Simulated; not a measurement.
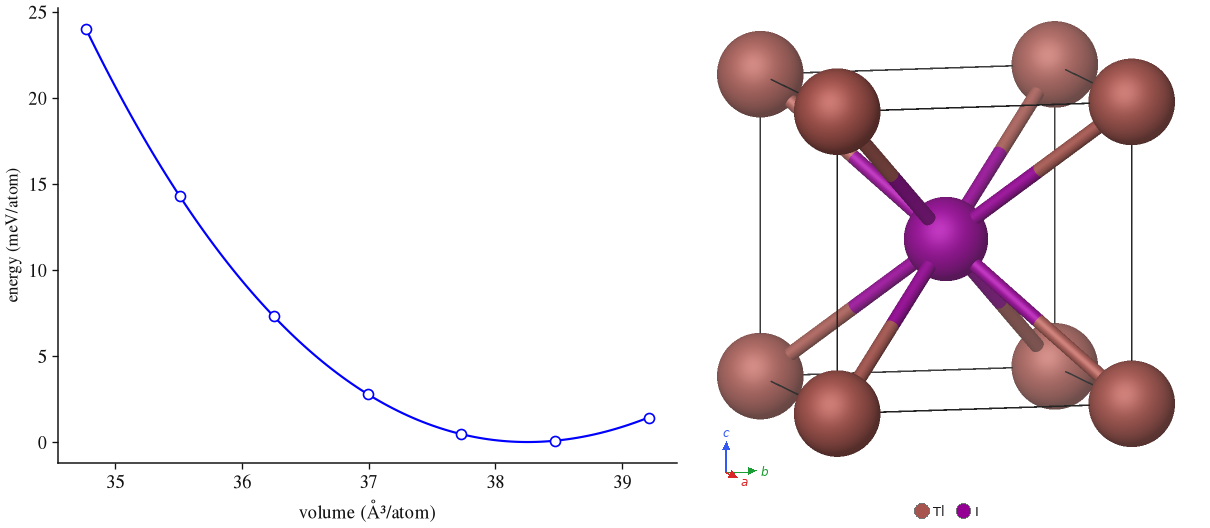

Plotted: energy against volume for TlI, space group Pm-3m (No. 221). The conventional cell is drawn beside the plot.

Starting cell:
```
CELL_PARAMETERS angstrom
4.19800 0.00000 0.00000
0.00000 4.19800 0.00000
0.00000 0.00000 4.19800
ATOMIC_POSITIONS crystal
Tl 0.00000 0.00000 0.00000
I 0.50000 0.50000 0.50000
```

Calculation: all-electron LAPW DFT, no spin polarisation; energies at scaled volumes of the given cell, shape and fractions fixed, counted from the fit's minimum, third-order Birch-Murnaghan fit. Level: r2SCAN.

- k mesh: 6×6×6
- occupations: Fermi–Dirac
- smearing width: 0.05 eV
- potentials: all electron LAPW, scalar relativistic
- program settings: basis error eV/atom 0.001

This calculation gives: equilibrium volume 38.25 Å³/atom and bulk modulus 20.1 GPa.

Now I is replaced by Br on all its sites, which gives TlBr in the same structure. The second calculation uses k mesh 7×7×7. What happens?

The equilibrium volume falls from 38.25 to 31.92 Å³/atom (−17 %) and the bulk modulus rises from 20.1 to 24.6 GPa (+22 %).

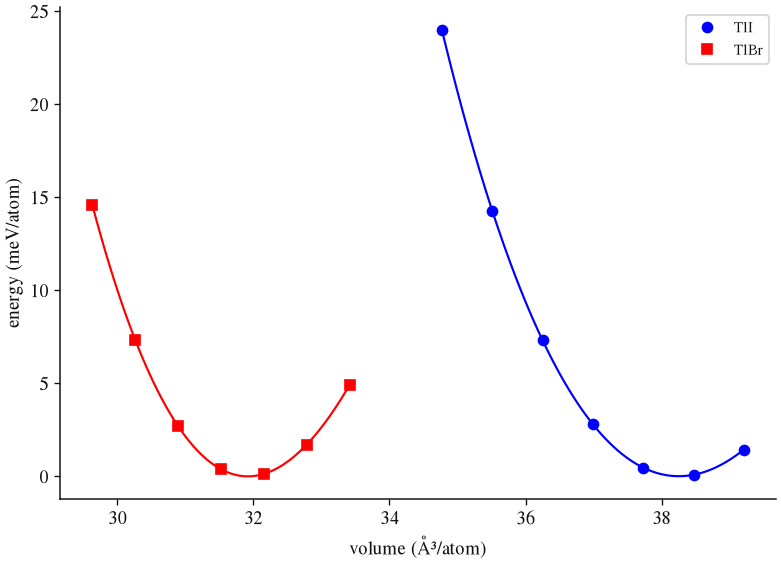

The two results together.

For both, limits of the calculation: spin-orbit coupling left out, heavy elements.

V0 and the bulk modulus come from third-order Birch–Murnaghan fits.

Cost: of two timed runs behind this (r2SCAN equation of state; inputs of 2 atoms), the shorter needed 43 s of wall time and the longer 70 s, on one thread of Intel Xeon Platinum 8488C (Sapphire Rapids) or Intel Xeon at 2.7 GHz. The hosts were shared, so the times are rough. The program was a development build.
